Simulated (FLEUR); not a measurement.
**A series of single points on LaN**

System: LaN (P4/nmm, 4 atoms in the cell).
Method: Kohn-Sham DFT of a periodic cell, PBEsol, all-electron, no spin polarisation (FLEUR MaX-R8.1 (later development tree)).

The 7 runs differ only in the geometry, by an even scaling of the cell at fixed fractional positions. The structure derives from a Materials Project entry.

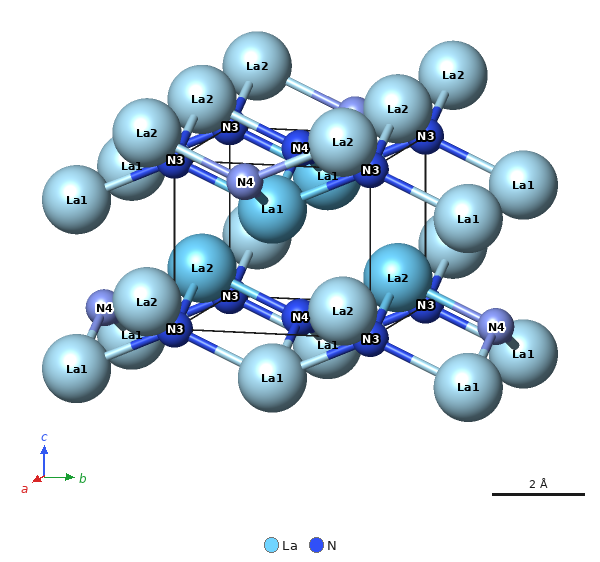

Figure 1. The structure of run 4 (ball-and-stick view of the cell of the calculation, seen slightly off an axis; neighbours outside the cell are drawn fainter; atoms are numbered from 1 in the order of the input). An atom can appear more than once, as a periodic image.

**Input of run 4**
```
<?xml version="1.0" encoding="UTF-8" standalone="no"?>
<fleurInput fleurInputVersion="0.39">
   <comment>
      LaN                                                                                                 
   </comment>
   <calculationSetup>
      <cutoffs Kmax="4.42" Gmax="13.7" GmaxXC="13.7" numbands="0"/>
      <scfLoop itmax="60" minDistance="0.00001" maxIterBroyd="15" imix="Anderson" alpha="0.05" precondParam="0.0" spinf="2.0" sdNocoIR="T"/>
      <coreElectrons ctail="T" frcor="F" kcrel="0" coretail_lmax="0"/>
      <xcFunctional name="PBEs" relativisticCorrections="F"/>
      <magnetism jspins="1"/>
      <soc l_soc="F" theta="0.0" phi="0.0" spav="F"/>
      <expertModes spex="0" secvar="F"/>
      <geometryOptimization l_f="T" forcealpha="1.0" forcemix="BFGS" epsdisp="0.0005" epsforce="0.0002"/>
      <ldaU l_linMix="F" mixParam="0.05" spinf="1.0"/>
   </calculationSetup>
   <cell>
      <bzIntegration valenceElectrons="32.0" mode="hist" fermiSmearingEnergy="0.00183747">
         <kPointListSelection listName="default-1"/>
         <!-- k-points included here -->
         <xi:include xmlns:xi="http://www.w3.org/2001/XInclude" href="kpts.xml"> </xi:include>
      </bzIntegration>
      <!-- symmetry operations included here -->
      <xi:include xmlns:xi="http://www.w3.org/2001/XInclude" href="sym.xml"> </xi:include>
      <bulkLattice scale="1.0">
         <bravaisMatrix>
            <row-1>    8.4253155806372302     0.0000000000000000     0.0000000000000000</row-1>
            <row-2>    0.0000000000000000     8.4253155806372302     0.0000000000000000</row-2>
            <row-3>    0.0000000000000000     0.0000000000000000     7.0980173041451806</row-3>
         </bravaisMatrix>
      </bulkLattice>
   </cell>
   <atomSpecies>
      <species name="Lanthanum (La)" element="La" atomicNumber="57">
         <mtSphere radius="2.51" gridPoints="853" logIncrement="0.015"/>
         <atomicCutoffs lmax="10" lnonsphr="10"/>
         <electronConfig flipSpins="F">
            <coreConfig>(1s1/2) (2s1/2) (2p1/2) (2p3/2) (3s1/2) (3p1/2) (3p3/2) (4s1/2) (3d3/2) (3d5/2) (4p1/2) (4p3/2) (4d3/2) (4d5/2)</coreConfig>
            <valenceConfig>(5s1/2) (5p1/2) (5p3/2) (6s1/2) (5d3/2) (5d5/2)</valenceConfig>
            <stateOccupation state="(5d3/2)" spinUp="0.200000" spinDown="0.200000"/>
            <stateOccupation state="(5d5/2)" spinUp="0.300000" spinDown="0.300000"/>
         </electronConfig>
         <energyParameters s="6" p="5" d="5" f="4"/>
         <lo type="SCLO" l="0" n="5" eDeriv="0"/>
         <lo type="HELO" l="1" n="6" eDeriv="0"/>
         <lo type="HELO" l="1" n="6" eDeriv="1"/>
         <lo type="SCLO" l="2" n="5" eDeriv="2"/>
         <lo type="SCLO" l="3" n="4" eDeriv="2"/>
      </species>
      <species name="Nitrogen (N)" element="N" atomicNumber="7">
         <mtSphere radius="1.63" gridPoints="555" logIncrement="0.019"/>
         <atomicCutoffs lmax="8" lnonsphr="8"/>
         <electronConfig flipSpins="F">
            <coreConfig>(1s1/2)</coreConfig>
            <valenceConfig>(2s1/2) (2p1/2) (2p3/2)</valenceConfig>
            <stateOccupation state="(2p1/2)" spinUp="0.500000" spinDown="0.500000"/>
            <stateOccupation state="(2p3/2)" spinUp="1.000000" spinDown="1.000000"/>
         </electronConfig>
         <energyParameters s="2" p="2" d="3" f="4"/>
         <lo type="SCLO" l="0" n="2" eDeriv="2"/>
         <lo type="SCLO" l="1" n="2" eDeriv="2"/>
         <lo type="SCLO" l="2" n="3" eDeriv="2"/>
      </species>
   </atomSpecies>
   <atomGroups>
      <atomGroup species="Lanthanum (La)">
         <relPos label="                   1">-1.000/4.000 1.000/4.000 -.2614900000</relPos>
         <relPos label="                   2">1.000/4.000 -1.000/4.000 .2614900000</relPos>
         <force calculate="T" relaxXYZ="TTT"/>
      </atomGroup>
      <atomGroup species="Nitrogen (N)">
         <relPos label="                   3">-1.000/4.000 -1.000/4.000 .0000000000</relPos>
         <relPos label="                   4">1.000/4.000 1.000/4.000 .0000000000</relPos>
         <force calculate="T" relaxXYZ="TTT"/>
      </atomGroup>
   </atomGroups>
   <output dos="F" band="F" slice="F">
      <checks vchk="F" cdinf="F"/>
      <bandDOS minEnergy="-.5*Htr" maxEnergy="0.5*Htr" sigma="0.015" storeEVData="T"/>
      <vacuumDOS vacdos="F" integ="F" star="F" nstars="0" locx1="0.0" locy1="0.0" locx2="0.0" locy2="0.0" nstm="0" tworkf="0.0"/>
      <unfoldingBand unfoldBand="F" supercellX="1" supercellY="1" supercellZ="1"/>
      <plotting iplot="0" polar="F">
         <plot TwoD="T" vec1="  1.0  0.0  0.0" vec2="  0.0  1.0  0.0" vec3="  0.0  0.0  1.0" zero="  0.0  0.0  0.0" file="plot"/>
      </plotting>
      <chargeDensitySlicing numkpt="0" minEigenval="0.0" maxEigenval="0.0" nnne="0" pallst="F"/>
      <specialOutput eonly="F"/>
      <moessbauerParams electricFieldGradient="T" isomerShift="T" coreHyperfine="T" valenceHyperfine="T"/>
      <magneticCircularDichroism mcd="F" energyLo="-10.0" energyUp="0.0"/>
   </output>
  <!-- We include the file relax.xml here to enable relaxations (see documentation) -->
  <xi:include xmlns:xi="http://www.w3.org/2001/XInclude" href="relax.xml"> <xi:fallback/> </xi:include>
</fleurInput>
```

Command:
```bash
inpgen -f crystal.txt -profile fastHighL; mpirun -n 4 fleur_MPI -pe_per_kpt 1
```

Run 6 has the same physical settings and fractional positions; its lattice vectors (Å) are:
```
   4.517156    0.000000    0.000000
   0.000000    4.517156    0.000000
   0.000000    0.000000    3.805537
```

**Results, with one run withheld**

```csv
run,volume per atom (Å³),"free energy per atom, from the lowest run given (meV)",gap on the mesh (eV)
1,17.546,3.96,1.61
2,17.919,0.00,1.62
3,18.293,1.93,1.62
4,18.666,9.05,1.62
5,19.039,20.89,1.59
6,19.413,?,?
7,19.786,56.86,1.44
```

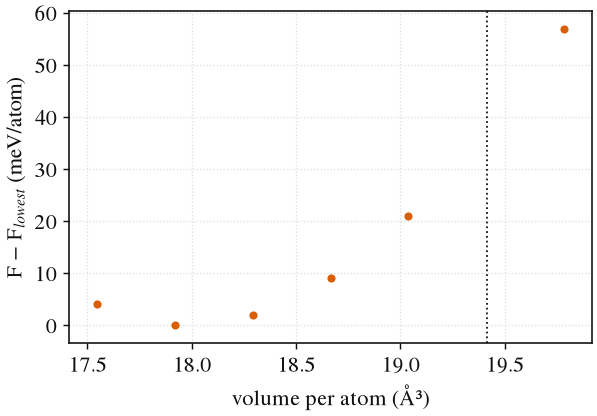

Figure 2. Free energy per atom of the runs given; the dotted line marks run 6.

Fit the runs given and predict run 6.

A cubic polynomial in V^(−2/3) (the Birch–Murnaghan form), fitted to the 6 runs given, misses them by at most 0.01 meV per atom. With x = V^(−2/3) − 0.14287 Å⁻², it reads F = 5.6255 − 3996 x + 7.0062e+05 x² + 5.182e+05 x³ (meV per atom). At run 6 it gives 37.00 meV per atom, and the run itself gives 37.00. The fit has its minimum at 17.979 Å³ per atom, where V d²F/dV² gives 119 GPa. Cell shape and fractional positions are held, so this is the stiffness under even scaling; the relaxed bulk modulus wasn't computed and can be far lower in a crystal of layers, chains or molecules like this one. The gap on the mesh lies between 1.44 eV (run 7) and 1.62 eV (run 4); run 6 has 1.52 eV. These are gaps of this functional on this mesh, which can miss the band edges; they aren't the measured gap.

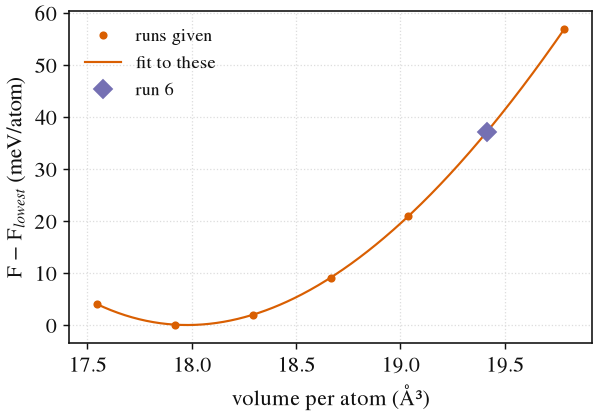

Figure 3. The fit and the withheld run.

**Output (run 6)**
```
Welcome to FLEUR        (www.flapw.de)
      MaX-Release 8.1          (www.max-centre.eu)

 ========== k-point set info ==========
 Selected k-point list: default-1
 k-point list type: mesh
 6 x 6 x 7
 Number of k points: 40

 ------------Calculation Setup---------------------------
 Number of MPI-tasks      :            4
 Number of PE/node        :            4
 Number of OMP-threads    :            1
 Using exactly            1  PE per kpt
 k-points in parallel     :            4
 Using exactly            1  PE per kpt
 Using exactly            1  PE per kpt
 pe's per k-point         :            1
 No of k-point loops      :           10
 Using exactly            1  PE per kpt
 Eigenvalue solver        :       lapack
 Number of basis functions:          924
 Approximate size of matrices (H+S) per k-point:         0.013 GB
 --------------------------------------------------------

 Iteration:     1   Distance:      21.27029861 me/bohr^3

 Iteration:     2   Distance:      17.01380664 me/bohr^3

 Iteration:     3   Distance:       6.34868188 me/bohr^3

 Iteration:     4   Distance:       6.60103995 me/bohr^3

 Iteration:     5   Distance:       2.86858050 me/bohr^3

 Iteration:     6   Distance:       1.08859944 me/bohr^3

 Iteration:     7   Distance:       0.38912463 me/bohr^3

 Iteration:     8   Distance:       0.45661632 me/bohr^3

 Iteration:     9   Distance:       0.05887463 me/bohr^3

 Iteration:    10   Distance:       0.04224201 me/bohr^3

 Iteration:    11   Distance:       0.00780872 me/bohr^3

 Iteration:    12   Distance:       0.00382129 me/bohr^3

 Iteration:    13   Distance:       0.00303870 me/bohr^3

 Iteration:    14   Distance:       0.00044401 me/bohr^3

 Iteration:    15   Distance:       0.00018657 me/bohr^3

 Iteration:    16   Distance:       0.00017052 me/bohr^3

 Iteration:    17   Distance:       0.00009427 me/bohr^3

 Iteration:    18   Distance:       0.00005545 me/bohr^3

 Iteration:    19   Distance:       0.00001379 me/bohr^3

 Iteration:    20   Distance:       0.00000198 me/bohr^3

 ********************************************************************
 Run finished successfully
 Stop message:
   all done
 ********************************************************************
```

Wall times with 4 atoms in the input: PBEsol equation of state (6 runs), 39 to 53 s each; PBEsol single point, 61 s. They ran on 4 MPI ranks of Intel Xeon Platinum 8488C (Sapphire Rapids). The times give a sense of scale, and aren't a controlled comparison. The hosts were shared with other jobs.
